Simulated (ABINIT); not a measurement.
# Geometry relaxation, with input and output: TiO₂ (part 2 of 2)

TiO₂ (R-3m, 3 atoms in the cell); Kohn-Sham DFT of a periodic cell, LDA, JTH PAW LDA v2.0 (ABINIT 10.8.3); cutoff 625.86 eV, 8×8×8 k-mesh, fermi-dirac of 0.05 eV. The structure derives from a Materials Project entry. The run did not end well.

Geometry of the input (Å; fractional positions):
```
1.4973  0.8645  6.9815
-1.4973  0.8645  6.9815
0.0000  -1.7290  6.9815
Ti 0.0000  0.0000  0.0000
O  0.3795  0.3795  0.3795
O  0.6205  0.6205  0.6205
```

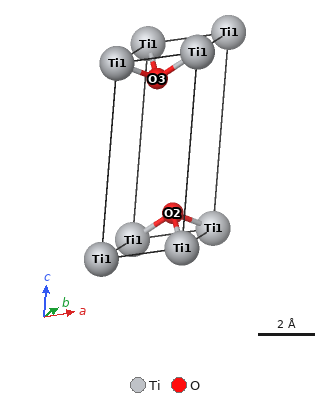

**Figure 1.** The geometry at step 1 of the log (ball-and-stick view of the reduced cell, seen slightly off an axis; atoms are numbered from 1 in the order of the input).

**Log, continued**
```
 Cartesian coordinates (xcart) [bohr]
  0.00000000000000E+00  0.00000000000000E+00  0.00000000000000E+00
  7.14388143646803E-18 -4.29447108182062E-17  1.50217721177496E+01
 -3.42687212067386E-17 -7.90779872194351E-17  2.45578484099769E+01
 Reduced coordinates (xred)
  0.00000000000000E+00  0.00000000000000E+00  0.00000000000000E+00
  3.79533000000000E-01  3.79533000000000E-01  3.79533000000000E-01
  6.20467000000000E-01  6.20467000000000E-01  6.20467000000000E-01
 Cartesian forces (fcart) [Ha/bohr]; max,rms= 1.59046E-02 7.49751E-03 (free atoms)
 -2.31296463463574E-18 -0.00000000000000E+00  1.15648231731787E-18
 -6.14006240346035E-18  3.13364826496661E-18 -1.59046118539044E-02
  8.45302703809610E-18 -3.13364826496661E-18  1.59046118539044E-02
 Gradient of E wrt nuclear positions in reduced coordinates (gred)
 -8.71307084409555E-18 -2.18023500002159E-17 -1.52577104221557E-17
  2.09832833939440E-01  2.09832833939440E-01  2.09832833939440E-01
 -2.09832833939440E-01 -2.09832833939439E-01 -2.09832833939440E-01
 Scale of Primitive Cell (acell) [bohr]
  1.35917553456357E+01  1.35917553456357E+01  1.35917553456357E+01
 Real space primitive translations (rprimd) [bohr]
  2.82954589104250E+00  1.63363908172462E+00  1.31932068425755E+01
 -2.82954589104250E+00  1.63363908172462E+00  1.31932068425755E+01
  0.00000000000000E+00 -3.26727816344925E+00  1.31932068425755E+01
 Unitary Cell Volume (ucvol) [Bohr^3]=  3.65910168231926E+02
 Angles (23,13,12)= [degrees]
  2.40315567109660E+01  2.40315567109660E+01  2.40315567126315E+01
 Lengths [Bohr]
  1.35917553461588E+01  1.35917553461588E+01  1.35917553461035E+01
 Stress tensor in cartesian coordinates (strten) [Ha/bohr^3]
  2.90383594390994E-04  0.00000000000000E+00  0.00000000000000E+00
  0.00000000000000E+00  2.90383595586944E-04  0.00000000000000E+00
  0.00000000000000E+00  0.00000000000000E+00  1.60229069497171E-04
 Total energy (etotal) [Ha]= -9.11883005236211E+01

--- Iteration: ( 2/50) Internal Cycle: (1/1)
--------------------------------------------------------------------------------

---SELF-CONSISTENT-FIELD CONVERGENCE--------------------------------------------

--- !BeginCycle
iteration_state: {dtset: 1, itime: 2, icycle: 1, }
solver: {iscf: 17, nstep: 80, nline: 4, wfoptalg: 10, }
tolerances: {tolvrs: 1.00E-10, }
...

     iter   Etot(hartree)      deltaE(h)  residm     nres2
 ETOT  1  -91.255131517716    -9.126E+01 3.884E+01 6.287E+01
 ETOT  2  -91.237382585184     1.775E-02 2.241E+00 1.346E+02
 ETOT  3  -91.201445675437     3.594E-02 5.899E-01 7.863E+00
 ETOT  4  -91.196891262251     4.554E-03 1.076E-01 1.804E+00
 ETOT  5  -91.194006621462     2.885E-03 4.535E-03 1.012E+00
 ETOT  6  -91.191679280978     2.327E-03 2.682E-04 4.870E-01
 ETOT  7  -91.190196525911     1.483E-03 4.778E-04 1.334E-01
 ETOT  8  -91.190172049896     2.448E-05 1.491E-04 2.362E-02
 ETOT  9  -91.190265328386    -9.328E-05 5.609E-05 4.174E-03
 ETOT 10  -91.190279276058    -1.395E-05 7.527E-05 2.246E-04
 ETOT 11  -91.190280729696    -1.454E-06 6.466E-05 4.576E-05
 ETOT 12  -91.190280757048    -2.735E-08 6.024E-05 3.353E-06
 ETOT 13  -91.190280772820    -1.577E-08 6.879E-05 3.239E-07
 ETOT 14  -91.190280773216    -3.959E-10 5.375E-05 4.514E-08
 ETOT 15  -91.190280773290    -7.398E-11 7.126E-05 9.882E-09
 ETOT 16  -91.190280773298    -7.716E-12 5.622E-05 4.493E-09
 ETOT 17  -91.190280773294     3.553E-12 7.005E-05 6.329E-11

 At SCF step   17       nres2   =  6.33E-11 < tolvrs=  1.00E-10 =>converged.

 Cartesian components of stress tensor (hartree/bohr^3)
  sigma(1 1)=  1.51931466E-04  sigma(3 2)=  0.00000000E+00
  sigma(2 2)=  1.51931467E-04  sigma(3 1)=  0.00000000E+00
  sigma(3 3)=  7.12762975E-05  sigma(2 1)=  0.00000000E+00

--- !ResultsGS
iteration_state: {dtset: 1, itime: 2, icycle: 1, }
comment   : Summary of ground state results
lattice_vectors:
- [  2.8048963,   1.6194076,  13.1297888, ]
- [ -2.8048963,   1.6194076,  13.1297888, ]
- [  0.0000000,  -3.2388152,  13.1297888, ]
lattice_lengths: [  13.52336,   13.52336,   13.52336, ]
lattice_angles: [ 23.941,  23.941,  23.941, ] # degrees, (23, 13, 12)
lattice_volume:   3.5783431E+02
convergence: {deltae:  3.553E-12, res2:  6.329E-11, residm:  7.005E-05, diffor: null, }
etotal    :  -9.11902808E+01
entropy   :   0.00000000E+00
fermie    :   2.23048220E-03
cartesian_stress_tensor: # hartree/bohr^3
- [  1.51931466E-04,   0.00000000E+00,   0.00000000E+00, ]
- [  0.00000000E+00,   1.51931467E-04,   0.00000000E+00, ]
- [  0.00000000E+00,   0.00000000E+00,   7.12762975E-05, ]
pressure_GPa:  -3.6790E+00
xred      :
- [  2.1600E-19,   4.5565E-19,  -5.3085E-19, Ti]
- [  3.7913E-01,   3.7913E-01,   3.7913E-01,  O]
- [  6.2087E-01,   6.2087E-01,   6.2087E-01,  O]
cartesian_forces: # hartree/bohr
- [ -0.00000000E+00,  -0.00000000E+00,  -0.00000000E+00, ]
- [ -1.17232197E-18,   8.91367946E-18,  -6.97545948E-03, ]
- [  1.17232197E-18,  -8.91367946E-18,   6.97545948E-03, ]
force_length_stats: {min:   0.00000000E+00, max:   6.97545948E-03, mean:   4.65030632E-03, }
...

 Integrated electronic density in atomic spheres:
 ------------------------------------------------
 Atom  Sphere_radius  Integrated_density
    1        2.30803         10.43435881
    2        1.41465          4.55272751
    3        1.41465          4.55272751

---OUTPUT-----------------------------------------------------------------------

 Cartesian coordinates (xcart) [bohr]
 -6.72191058958822E-19  2.80700339593320E-18  1.84881165655147E-18
 -4.30740943927302E-17  3.17246554246254E-16  1.49337362202717E+01
  2.00542395146016E-17  6.66213744076711E-16  2.44556301344086E+01
 Reduced coordinates (xred)
  2.16004233035592E-19  4.55653400742552E-19 -5.30847169357068E-19
  3.79131161588165E-01  3.79131161588165E-01  3.79131161588165E-01
  6.20868838411835E-01  6.20868838411835E-01  6.20868838411835E-01
 Cartesian forces (fcart) [Ha/bohr]; max,rms= 6.97546E-03 3.28826E-03 (free atoms)
 -0.00000000000000E+00 -0.00000000000000E+00 -0.00000000000000E+00
 -1.17232197476548E-18  8.91367946295021E-18 -6.97545947521398E-03
  1.17232197476548E-18 -8.91367946295021E-18  6.97545947521398E-03
 Gradient of E wrt nuclear positions in reduced coordinates (gred)
  0.00000000000000E+00 -0.00000000000000E+00 -0.00000000000000E+00
  9.15863095871431E-02  9.15863095871431E-02  9.15863095871431E-02
 -9.15863095871431E-02 -9.15863095871431E-02 -9.15863095871431E-02
 Scale of Primitive Cell (acell) [bohr]
  1.35233604448999E+01  1.35233604448999E+01  1.35233604448453E+01
 Real space primitive translations (rprimd) [bohr]
  2.80489627980168E+00  1.61940762204065E+00  1.31297887848934E+01
 -2.80489627980168E+00  1.61940762204065E+00  1.31297887848934E+01
  0.00000000000000E+00 -3.23881524408131E+00  1.31297887848934E+01
 Unitary Cell Volume (ucvol) [Bohr^3]=  3.57834306881024E+02
 Angles (23,13,12)= [degrees]
  2.39413686862128E+01  2.39413686862128E+01  2.39413686878722E+01
 Lengths [Bohr]
  1.35233604448999E+01  1.35233604448999E+01  1.35233604448453E+01
 Stress tensor in cartesian coordinates (strten) [Ha/bohr^3]
  1.51931466021879E-04  0.00000000000000E+00  0.00000000000000E+00
  0.00000000000000E+00  1.51931467243976E-04  0.00000000000000E+00
  0.00000000000000E+00  0.00000000000000E+00  7.12762975457418E-05
 Total energy (etotal) [Ha]= -9.11902807732940E+01

 Difference of energy with previous step (new-old):
           Absolute (Ha)=-1.98025E-03
           Relative     =-2.17158E-05

--- Iteration: ( 3/50) Internal Cycle: (1/1)
--------------------------------------------------------------------------------

---SELF-CONSISTENT-FIELD CONVERGENCE--------------------------------------------

--- !BeginCycle
iteration_state: {dtset: 1, itime: 3, icycle: 1, }
solver: {iscf: 17, nstep: 80, nline: 4, wfoptalg: 10, }
tolerances: {tolvrs: 1.00E-10, }
...

     iter   Etot(hartree)      deltaE(h)  residm     nres2
 ETOT  1  -91.242784551492    -9.124E+01 2.598E+08 5.967E+01
 ETOT  2  -91.234177701186     8.607E-03 7.699E+04 1.233E+02
 ETOT  3  -91.201670332209     3.251E-02 1.291E+04 7.446E+00
 ETOT  4  -91.197111741629     4.559E-03 2.493E+02 1.748E+00
 ETOT  5  -91.194436936403     2.675E-03 1.342E+01 1.016E+00
 ETOT  6  -91.192182480555     2.254E-03 4.573E-01 4.723E-01
 ETOT  7  -91.190797278107     1.385E-03 6.083E-03 1.373E-01
 ETOT  8  -91.190757938638     3.934E-05 3.663E-04 2.531E-02
 ETOT  9  -91.190865134225    -1.072E-04 8.762E-05 5.473E-03
 ETOT 10  -91.190872599957    -7.466E-06 1.720E-04 4.491E-04
 ETOT 11  -91.190875448695    -2.849E-06 8.238E-05 8.022E-05
 ETOT 12  -91.190875475092    -2.640E-08 1.502E-04 2.620E-06
 ETOT 13  -91.190875470651     4.442E-09 8.352E-05 1.159E-06
 ETOT 14  -91.190875476645    -5.994E-09 1.389E-04 8.581E-08
 ETOT 15  -91.190875476879    -2.339E-10 8.432E-05 1.798E-08
 ETOT 16  -91.190875476877     1.378E-12 1.201E-04 1.605E-09
 ETOT 17  -91.190875476882    -4.590E-12 7.893E-05 9.649E-11

 At SCF step   17       nres2   =  9.65E-11 < tolvrs=  1.00E-10 =>converged.

 Cartesian components of stress tensor (hartree/bohr^3)
  sigma(1 1)= -1.84019826E-07  sigma(3 2)=  0.00000000E+00
  sigma(2 2)= -1.84018579E-07  sigma(3 1)=  0.00000000E+00
  sigma(3 3)= -2.06012589E-05  sigma(2 1)=  0.00000000E+00

--- !ResultsGS
iteration_state: {dtset: 1, itime: 3, icycle: 1, }
comment   : Summary of ground state results
lattice_vectors:
- [  2.7800983,   1.6050905,  13.0755017, ]
- [ -2.7800983,   1.6050905,  13.0755017, ]
- [  0.0000000,  -3.2101810,  13.0755017, ]
lattice_lengths: [  13.46380,   13.46380,   13.46380, ]
lattice_angles: [ 23.833,  23.833,  23.833, ] # degrees, (23, 13, 12)
lattice_volume:   3.5008161E+02
convergence: {deltae: -4.590E-12, res2:  9.649E-11, residm:  7.893E-05, diffor: null, }
etotal    :  -9.11908755E+01
entropy   :   0.00000000E+00
fermie    :   8.79681187E-03
cartesian_stress_tensor: # hartree/bohr^3
- [ -1.84019826E-07,   0.00000000E+00,   0.00000000E+00, ]
- [  0.00000000E+00,  -1.84018579E-07,   0.00000000E+00, ]
- [  0.00000000E+00,   0.00000000E+00,  -2.06012589E-05, ]
pressure_GPa:   2.0565E-01
xred      :
- [  2.1700E-19,   4.5775E-19,  -5.3329E-19, Ti]
- [  3.7879E-01,   3.7879E-01,   3.7879E-01,  O]
- [  6.2121E-01,   6.2121E-01,   6.2121E-01,  O]
cartesian_forces: # hartree/bohr
- [ -0.00000000E+00,  -0.00000000E+00,  -0.00000000E+00, ]
- [  1.48264167E-18,  -7.06632080E-19,   2.10085239E-03, ]
- [ -1.48264167E-18,   7.06632080E-19,  -2.10085239E-03, ]
force_length_stats: {min:   0.00000000E+00, max:   2.10085239E-03, mean:   1.40056826E-03, }
...

 Integrated electronic density in atomic spheres:
 ------------------------------------------------
 Atom  Sphere_radius  Integrated_density
    1        2.30803         10.51654619
    2        1.41465          4.56544588
    3        1.41465          4.56544588

---OUTPUT-----------------------------------------------------------------------

 Cartesian coordinates (xcart) [bohr]
 -6.69311699945227E-19  2.79497947740356E-18  1.84963326345901E-18
 -1.01133939916001E-16 -4.61114569291483E-16  1.48584525568389E+01
 -3.61845438230170E-16 -5.58595128029983E-16  2.43680526655808E+01
 Reduced coordinates (xred)
  2.16997432554591E-19  4.57748520509827E-19 -5.33288034269103E-19
  3.78786039505416E-01  3.78786039505416E-01  3.78786039505416E-01
  6.21213960494584E-01  6.21213960494584E-01  6.21213960494584E-01
 Cartesian forces (fcart) [Ha/bohr]; max,rms= 2.10085E-03 9.90351E-04 (free atoms)
 -0.00000000000000E+00 -0.00000000000000E+00 -0.00000000000000E+00
  1.48264166921948E-18 -7.06632080006472E-19  2.10085239150814E-03
 -1.48264166921948E-18  7.06632080006472E-19 -2.10085239150814E-03
 Gradient of E wrt nuclear positions in reduced coordinates (gred)
  0.00000000000000E+00 -0.00000000000000E+00 -0.00000000000000E+00
 -2.74696991023422E-02 -2.74696991023422E-02 -2.74696991023422E-02
  2.74696991023422E-02  2.74696991023422E-02  2.74696991023422E-02
 Scale of Primitive Cell (acell) [bohr]
  1.34638036284619E+01  1.34638036284619E+01  1.34638036284081E+01
 Real space primitive translations (rprimd) [bohr]
  2.78009833986576E+00  1.60509052474464E+00  1.30755017408065E+01
 -2.78009833986576E+00  1.60509052474464E+00  1.30755017408065E+01
  0.00000000000000E+00 -3.21018104948929E+00  1.30755017408065E+01
 Unitary Cell Volume (ucvol) [Bohr^3]=  3.50081614060838E+02
 Angles (23,13,12)= [degrees]
  2.38331028624376E+01  2.38331028624376E+01  2.38331028640897E+01
 Lengths [Bohr]
  1.34638036284619E+01  1.34638036284619E+01  1.34638036284081E+01
 Stress tensor in cartesian coordinates (strten) [Ha/bohr^3]
 -1.84019825697802E-07  0.00000000000000E+00  0.00000000000000E+00
  0.00000000000000E+00 -1.84018578659739E-07  0.00000000000000E+00
  0.00000000000000E+00  0.00000000000000E+00 -2.06012589276331E-05
 Total energy (etotal) [Ha]= -9.11908754768820E+01

 Difference of energy with previous step (new-old):
           Absolute (Ha)=-5.94704E-04
           Relative     =-6.52155E-06

--- Iteration: ( 4/50) Internal Cycle: (1/1)
--------------------------------------------------------------------------------

---SELF-CONSISTENT-FIELD CONVERGENCE--------------------------------------------

--- !BeginCycle
iteration_state: {dtset: 1, itime: 4, icycle: 1, }
solver: {iscf: 17, nstep: 80, nline: 4, wfoptalg: 10, }
tolerances: {tolvrs: 1.00E-10, }
...

     iter   Etot(hartree)      deltaE(h)  residm     nres2
 ETOT  1  -91.191117512527    -9.119E+01 8.952E-05 2.045E-01
 ETOT  2  -91.190877923681     2.396E-04 4.351E-05 2.694E-01
 ETOT  3  -91.190814835591     6.309E-05 5.925E-05 8.218E-03
 ETOT  4  -91.190815319676    -4.841E-07 1.992E-04 4.778E-03
 ETOT  5  -91.190822805235    -7.486E-06 6.934E-06 2.769E-03
 ETOT  6  -91.190844694668    -2.189E-05 1.698E-05 1.360E-03
 ETOT  7  -91.190855837756    -1.114E-05 1.817E-05 9.335E-04
 ETOT  8  -91.190882095966    -2.626E-05 1.253E-05 2.498E-04
 ETOT  9  -91.190884649706    -2.554E-06 1.780E-05 6.100E-05
 ETOT 10  -91.190885951105    -1.301E-06 1.094E-05 5.481E-06
 ETOT 11  -91.190885975984    -2.488E-08 1.784E-05 5.311E-07
 ETOT 12  -91.190885978490    -2.506E-09 9.899E-06 1.051E-07
 ETOT 13  -91.190885978530    -4.015E-11 1.781E-05 3.254E-08
 ETOT 14  -91.190885978603    -7.330E-11 8.079E-06 6.432E-09
 ETOT 15  -91.190885978633    -2.973E-11 1.778E-05 1.726E-10
```

**Trajectory as extended XYZ (Å, eV, eV/Å), 3 frames, from step=0 to step=2**
```
3
Lattice="1.4973 0.8645 6.9815 -1.4973 0.8645 6.9815 0.0000 -1.7290 6.9815" Properties=species:S:1:pos:R:3:forces:R:3 step=0 energy=-2481.36007
Ti    0.0000    0.0000    0.0000    0.0000   0.0000   0.0000
O     0.0000    0.0000    7.9492    0.0000   0.0000  -0.8178
O     0.0000    0.0000   12.9955    0.0000   0.0000   0.8178
3
Lattice="1.4843 0.8570 6.9480 -1.4843 0.8570 6.9480 0.0000 -1.7139 6.9480" Properties=species:S:1:pos:R:3:forces:R:3 step=1 energy=-2481.41395
Ti    0.0000    0.0000    0.0000    0.0000   0.0000   0.0000
O     0.0000    0.0000    7.9026    0.0000   0.0000  -0.3587
O     0.0000    0.0000   12.9414    0.0000   0.0000   0.3587
3
Lattice="1.4712 0.8494 6.9193 -1.4712 0.8494 6.9193 0.0000 -1.6988 6.9193" Properties=species:S:1:pos:R:3:forces:R:3 step=2 energy=-2481.43014
Ti    0.0000    0.0000    0.0000    0.0000   0.0000   0.0000
O     0.0000    0.0000    7.8628    0.0000   0.0000   0.1080
O     0.0000    0.0000   12.8950    0.0000   0.0000  -0.1080
```

**What the run reported**

- outcome: stopped at the time limit
- space group (tolerance 0.01 Å): R-3m (166)
- electrons treated: 24
- free energy: −2481.4301 eV
- gap on the k-point mesh: 2.82 eV
- pressure: 0.21 GPa
- final volume: 51.88 Å³
- largest force (length of the vector) at the end: 0.108 eV/Å
- final cell: a = 7.125 Å, b = 7.125 Å, c = 7.125 Å, α = 23.83°, β = 23.83°, γ = 23.83°
- hardware: 1 thread of Arm Neoverse V2, 24 GiB of memory available, shared host

**Diagnosis**

The run was cut off by its time limit, so the output is incomplete.
